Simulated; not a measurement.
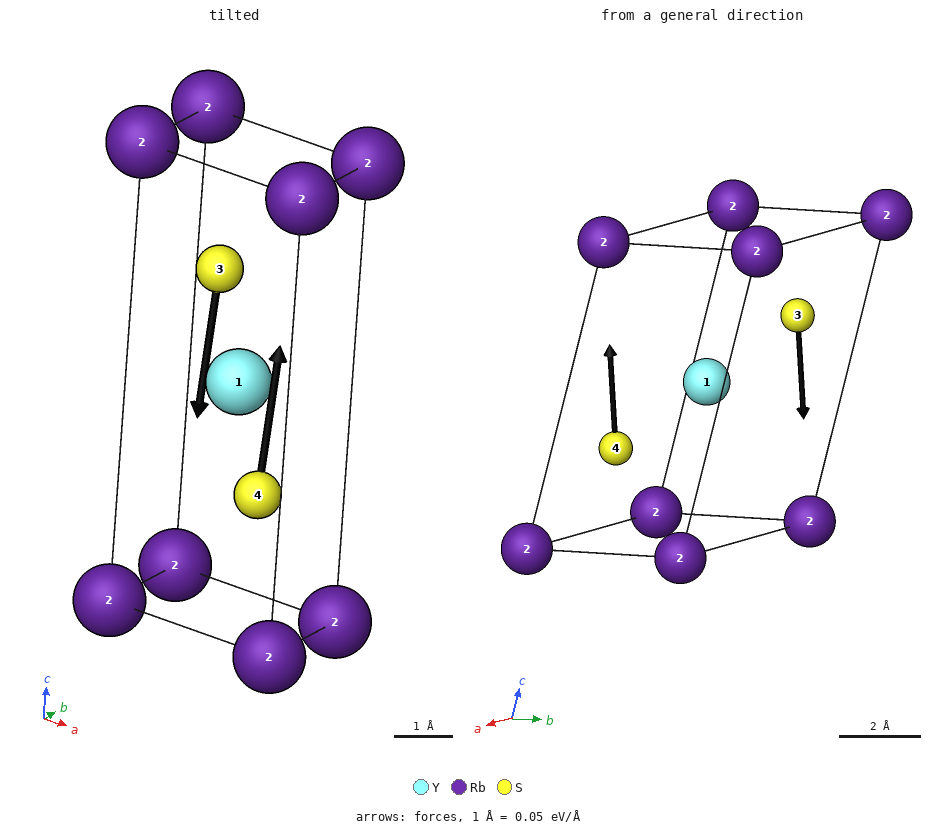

A spheres-only rendering, viewed slightly off an axis and from a general direction. Thin lines show the simulation cell, with boundary atoms drawn in all their periodic places. The arrows are the computed forces on the atoms.

System: RbYS2. Setup: DFT, PAW plane waves, PBE; a cutoff energy of 420 eV, k-grid 7×7×7, Fermi-Dirac smearing of 0.1 eV, no spin polarisation.

Are the atoms in equilibrium?

Answer. No. The atoms still feel forces of up to about 0.12 eV/Å, above a usual threshold of 0.01 to 0.03 eV/Å.

On which atom is the force largest?

Answer. S3 and S4, about 0.12 eV/Å.

The model is a measured structure from the Crystallography Open Database, scaled to 104.0 % of the listed volume; its atoms and cell weren't optimised. A calculation with the program used it as input.

Time and hardware: the run behind this (4 atoms in its input) took 29 s on one thread (processor not recorded). The program was a development build.
